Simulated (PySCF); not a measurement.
# A series of single points on BAs

System: BAs (F-43m, 2 atoms in the cell).
Method: Kohn-Sham DFT of a periodic cell in Gaussian orbitals, PBEsol, DZVP-MOLOPT-SR/GTH-PBE, no spin polarisation (PySCF 2.14.0).

The 7 runs differ only in the geometry, by an even scaling of the cell at fixed fractional positions. The structure derives from an entry of the Crystallography Open Database.

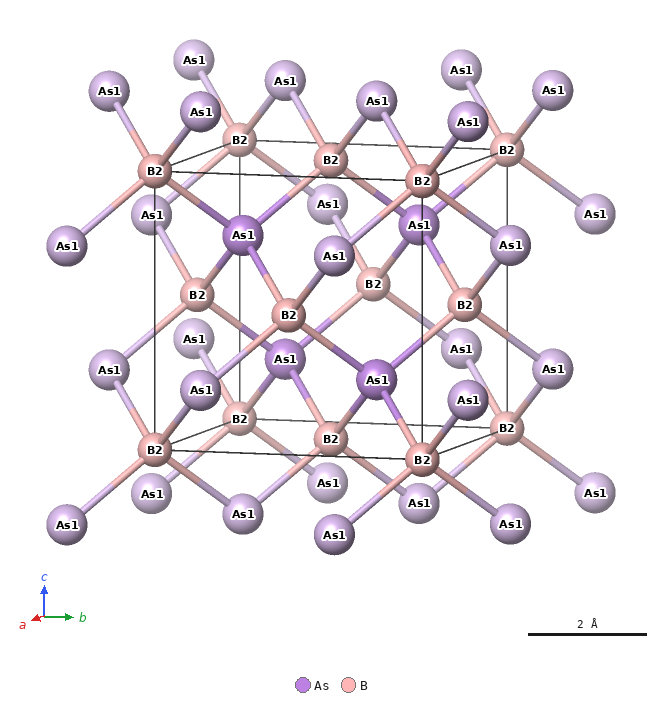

Figure 1. The structure of run 4 (ball-and-stick view of the cell 4 times as large as that of the calculation, set on its symmetry axes, seen slightly off an axis; neighbours outside the cell are drawn fainter; atoms are numbered from 1 in the order of the input). An atom can appear more than once, as a periodic image.

### Input of run 4
```python
import json
import numpy as np
from pyscf.pbc import gto, scf, dft, df

cell = gto.Cell()
cell.basis = {'As': 'DZVP-MOLOPT-SR-GTH-q5', 'B': 'DZVP-MOLOPT-SR-GTH-q3'}
cell.pseudo = {'As': 'GTH-PBE-q5', 'B': 'GTH-PBE-q3'}
cell.fromfile('BAs.cif')
cell.ke_cutoff = 91  # hartree
cell.exp_to_discard = 0.02
cell.precision = 1e-08
cell.space_group_symmetry = True
cell.symmorphic = False
cell.max_memory = 5880  # MB
cell.verbose = 4
cell.build()

res = {}
kpts = cell.make_kpts([5, 5, 5], space_group_symmetry=True, time_reversal_symmetry=True)
cell.space_group_symmetry = False  # the mesh holds the operations; no search on the supercells of the integral code
mf = dft.KRKS(cell, kpts, xc='pbesol')
mf = mf.multigrid_numint()
mf = mf.smearing(sigma=0.00183747, method='fermi')  # hartree
mf.conv_tol = 1e-07
mf.max_cycle = 60

mf.kernel()
res.update(converged=bool(mf.converged), e_tot=mf.e_tot, nelec=cell.nelectron, nao=cell.nao, mesh=list(map(int, cell.mesh)), a=cell.lattice_vectors().tolist(), coords=cell.atom_coords().tolist(),
           mo_energy=[np.real(x).tolist() for x in mf.mo_energy], mo_occ=[np.real(x).tolist() for x in mf.mo_occ])
res.update(e_free=mf.e_free, e_zero=mf.e_zero)
res.update(kpts=kpts.kpts_scaled_ibz.tolist(), weights=kpts.weights_ibz.tolist())
res['parts'] = {k: float(np.real(v)) for k, v in mf.scf_summary.items() if np.isscalar(v)}
json.dump(res, open('results.json', 'w'))
if not mf.converged:
    raise SystemExit('SCF not converged')

print('levels (eV)')
for i, kp in enumerate(res['kpts'][:40]):
    print('k %7.4f %7.4f %7.4f  ' % tuple(kp), ' '.join('%.3f' % (x * 27.211386) for x in res['mo_energy'][i][:9]))

mf = mf.to_khf()  # unfold to the whole mesh
kpts = mf.kpts
# Mulliken populations
dm, s = np.asarray(mf.make_rdm1()), np.asarray(mf.get_ovlp())
sites = cell.aoslice_by_atom()[:, 2:]
tot = np.einsum('kij,kji->i', dm, s).real / len(kpts)
res['mulliken'] = [cell.atom_charge(i) - tot[a0:a1].sum() for i, (a0, a1) in enumerate(sites)]
print('Mulliken charges', np.round(res['mulliken'], 5))
res['done'] = True
json.dump(res, open('results.json', 'w'))
```

### File BAs.cif of run 4
```
data_BAs
_cell_length_a 3.37784909
_cell_length_b 3.37784909
_cell_length_c 3.37784909
_cell_angle_alpha 60.00000000
_cell_angle_beta 60.00000000
_cell_angle_gamma 60.00000000
_space_group_name_H-M_alt 'P1'
_space_group_name_Hall 'P 1'
_space_group_IT_number 1
loop_
_space_group_symop_operation_xyz
'x,y,z'
loop_
_atom_site_label
_atom_site_type_symbol
_atom_site_symmetry_multiplicity
_atom_site_Wyckoff_symbol
_atom_site_fract_x
_atom_site_fract_y
_atom_site_fract_z
_atom_site_occupancy
As1 As 1 a 0.7500000000 0.7500000000 0.7500000000 1
B1 B 1 a 0.0000000000 0.0000000000 0.0000000000 1
```

Command:
```bash
OMP_NUM_THREADS=4 python -u run.py > log
```

Lattice vectors (Å) and fractional positions of run 4:
```
   0.000000    2.388500    2.388500
   2.388500    0.000000    2.388500
   2.388500    2.388500    0.000000
As  0.750000  0.750000  0.750000
B   0.000000  0.000000  0.000000
```

Run 3 has the same physical settings and fractional positions; its lattice vectors (Å) are:
```
   0.000000    2.372469    2.372469
   2.372469    0.000000    2.372469
   2.372469    2.372469    0.000000
```

### Results, with one run withheld

```tsv
run	volume per atom (Å³)	free energy per atom, from the lowest run given (meV)	gap on the mesh (eV)
1	12.809	39.60	1.02
2	13.081	21.32	1.04
3	13.354	?	?
4	13.626	2.06	1.08
5	13.899	0.00	1.10
6	14.171	2.37	1.12
7	14.444	8.75	1.14
```

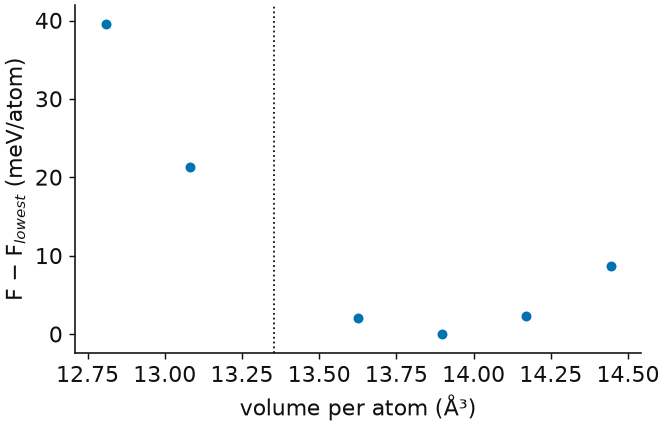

Figure 2. Free energy per atom of the runs given; the dotted line marks run 3.

Fit the runs given and predict run 3.

A cubic polynomial in V^(−2/3) (the Birch–Murnaghan form), fitted to the 6 runs given, misses them by at most 0.01 meV per atom. With x = V^(−2/3) − 0.17507 Å⁻², it reads F = 1.6618 + 1697.4 x + 4.3312e+05 x² + 1.2869e+05 x³ (meV per atom). At run 3 it gives 8.97 meV per atom, and the run itself gives 8.99. The fit has its minimum at 13.884 Å³ per atom, where V d²F/dV² gives 133 GPa: the bulk modulus at this level, since symmetry fixes the shape and the positions. The gap on the mesh goes, without turning, from 1.02 eV in run 1 to 1.14 eV in run 7; run 3 has 1.06 eV. These are gaps of this functional on this mesh, which can miss the band edges; they aren't the measured gap.

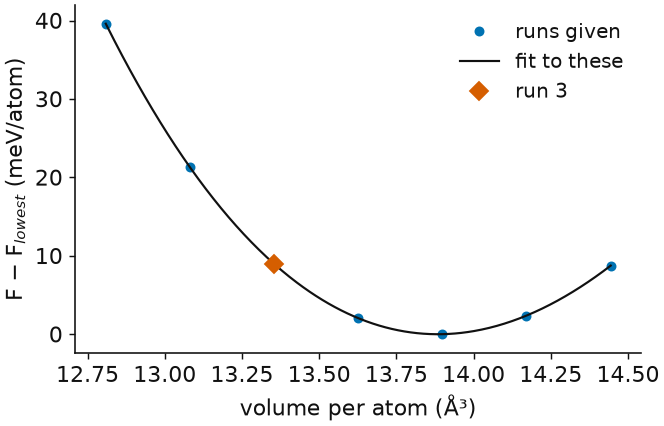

Figure 3. The fit and the withheld run.

### Output, shortened to warnings, some set-up lines, iterations and results (run 3)
```
k-points in IBZ                         weights
[...]
cycle= 1 E= -9.12031258585698  delta_E= 0.00651  |g|= 0.199  |ddm|= 8.65
cycle= 2 E= -9.11911895720615  delta_E= 0.00119  |g|= 0.253  |ddm|= 1.69
cycle= 3 E= -9.12265510567107  delta_E= -0.00354  |g|= 0.001  |ddm|= 0.909
cycle= 4 E= -9.12265516069351  delta_E= -5.5e-08  |g|= 3.48e-05  |ddm|= 0.00343
    sigma = 0.00183747  Optimized mu = 0.348629879545  entropy = 3.88096609457e-05
nelec by numeric integration = 8.00000000000001
    Total E(T) = -9.12265516085366  Free energy = -9.12265523216525  E0 = -9.12265519650945
Extra cycle  E= -9.12265516085366  delta_E= -1.6e-10  |g|= 9.76e-06  |ddm|= 0.000256
converged SCF energy = -9.12265516085366
levels (eV)
k  0.0000  0.0000  0.0000   -6.652 8.973 8.973 8.973 12.291 12.291 12.291 14.256 22.334
k  0.6000  0.6000  0.0000   -3.313 1.577 5.040 5.040 10.035 11.244 19.720 19.720 22.608
k  0.6000  0.6000  0.6000   -4.248 0.876 7.252 7.252 11.819 13.821 13.821 19.788 23.229
k  0.8000  0.4000  0.4000   -2.294 0.588 3.163 5.203 10.720 13.468 19.212 19.647 20.896
k  0.8000  0.6000  0.4000   -2.821 1.256 3.335 4.682 13.420 14.515 15.307 19.063 20.542
k  0.8000  0.8000 -0.0000   -5.763 5.985 6.789 6.789 10.916 14.959 15.479 15.479 19.602
k  0.8000  0.8000  0.2000   -4.323 2.341 5.421 6.039 11.548 14.739 16.035 16.449 21.811
k  0.8000  0.8000  0.4000   -3.254 0.561 4.319 6.425 12.035 15.379 15.630 18.532 20.743
k  0.8000  0.8000  0.6000   -4.929 3.435 4.776 7.674 12.960 14.205 15.156 16.755 19.665
k  0.8000  0.8000  0.8000   -5.988 5.144 8.088 8.088 12.301 13.442 13.442 16.877 20.993
Mulliken charges [-0.12568  0.12568]
```

Cost: 7 timed runs behind this (inputs of 2 atoms) took 36 to 47 s of wall time each (median 41 s), on 4 threads of Intel Xeon at 2.5 GHz (Skylake/Cascade Lake). The hosts were shared, so the times are rough.
